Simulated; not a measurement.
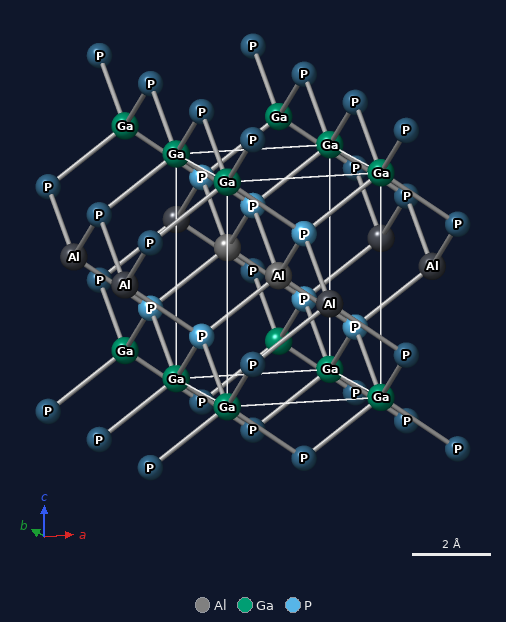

*The structure as given in the input (ball-and-stick view of the cell of the calculation, repeated 1 × 2 × 1, seen slightly off an axis; neighbours outside the cell are drawn fainter).*

# Single-point calculation of AlGaP2

The run: single-point calculation of AlGaP2 (4 atoms in the cell). Method and program: DFT, PBE, paw_fr, spin-orbit coupling.

The structure derives from a Materials Project entry. The run did not end well.

Input
```yaml
crystal:
  lattice:
    - [4.1747317272, 0.0, 0.0]
    - [0.0, 4.1747317272, 0.0]
    - [0.0, 0.0, 5.8920564348]
  atoms:
    - { symbol: Al, position: [0.5, 0.5, 0.5] }
    - { symbol: Ga, position: [0.0, 0.0, 0.0] }
    - { symbol: P, position: [0.0, 0.5, 0.2503912] }
    - { symbol: P, position: [0.5, 0.0, 0.7496088] }
  symmetry: { detect: false }
basis:
  ecutwfc: 420
kpoints:
  mp_grid: { grid: [8, 8, 6] }
hamiltonian:
  xc: pbe
  pseudopotentials: { kind: paw_fr }
scf:
  occupations: { method: gaussian, width: 0.05 }
  mixing: { algorithm: msr1, beta: 0.5, ndim: 8 }
output:
  forces: true
  eigenvalues: true
  stress: true
magnetization:
  noncollinear: true
  spin_orbit: true
```

Machine: 1 thread of Intel Xeon @ 2.50GHz (Skylake/Cascade Lake), 189 GiB of memory available, shared host.

Launch command:
```bash
dft run input.yaml --threads 1 --pin off --max-ram 2560MiB --backend cpu --events-out ev --progress --plain --runs-dir out
```

Log
```
Engine: dft, x86_64-unknown-linux-gnu
Pseudopotentials: kind: paw_fr
Pseudopotential: Al, paw_fr, valence charge 3, recommended cutoff 420 eV (normal), Al.paw#standard-fr
Pseudopotential: Ga, paw_fr, valence charge 13, recommended cutoff 420 eV (normal), Ga.paw#standard-fr
Pseudopotential: P, paw_fr, valence charge 5, recommended cutoff 420 eV (normal), P.paw#standard-fr
Functional definition: PBE
  parameter kappa = 0.804
  parameter beta = 0.06672455060314922
  exchange = pbe_x(kappa = kappa, mu = beta*pi^2/3)
  correlation = pbe_c(beta = beta)
non-collinear run that drives no moment, with spin-orbit: no starting moment large enough to seed its density (crystal.atoms[].spin), no starting occupations that ask for one, no magnetisation constraint and no magnetic field, so the semilocal B_xc is pinned to zero
Crystal: 4 atoms, lattice volume = 102.689 Å³
Basis set: ecut = 420 eV, 1963 PW (Γ), exchange–correlation on 60×60×80 points (8 copies of the dense FFT grid, shifted against one another)
Bands: 34, of which v1, the nominal top of the filled ones, is band 26 counted from 1 (25 counted from 0)
Symmetry: 1 space group operations
k-points: 384
Projection manifold: j_resolved (fully-relativistic pseudo-atomic orbitals)
Non-local potential: Al, projectors of the file, l = 0: 2, l = 1: 4, l = 2: 2
Non-local potential: Ga, projectors of the file, l = 0: 2, l = 1: 4, l = 2: 6, l = 3: 2
Non-local potential: P, projectors of the file, l = 0: 2, l = 1: 4, l = 2: 4
PAW form: soft (Blöchl's): semilocal exchange-correlation on the pseudo side does not see the compensation charge
PAW one-centre angular grid: Al, 110 points (default); XC on 64 Gauss nodes
PAW one-centre angular grid: Ga, 590 points (default); XC on 64 Gauss nodes
PAW one-centre angular grid: P, 110 points (default); XC on 64 Gauss nodes
Initial density: superposition of atomic densities (chi_scale 0.1, normalization cell, long waves kept (reshape's long-wave potential 0.01 eV rms))
Initial wavefunctions: pseudopotential atomic-orbital guess
Functional: x = pbe(κ = 0.804, μ = 0.2195149727645171), c = pbe(β = 0.06672455060314922)
```

Outcome

| quantity | value |
| --- | --- |
| outcome | stopped at the time limit |
| space group (tolerance 0.01 Å) | P-4m2 (115) |
| wall time | 1.7 min |
| peak memory | 1.9 GiB |

Settings chosen away from the usual ones: crystal.symmetry set to {"detect": false}; hamiltonian.pseudopotentials set to {"kind": "paw_fr"}; magnetization set to {"noncollinear": true, "spin_orbit": true}; scf.mixing.algorithm set to msr1; scf.mixing.beta set to 0.5; scf.mixing.ndim set to 8. The run was cut off by its time limit, so the output is incomplete.
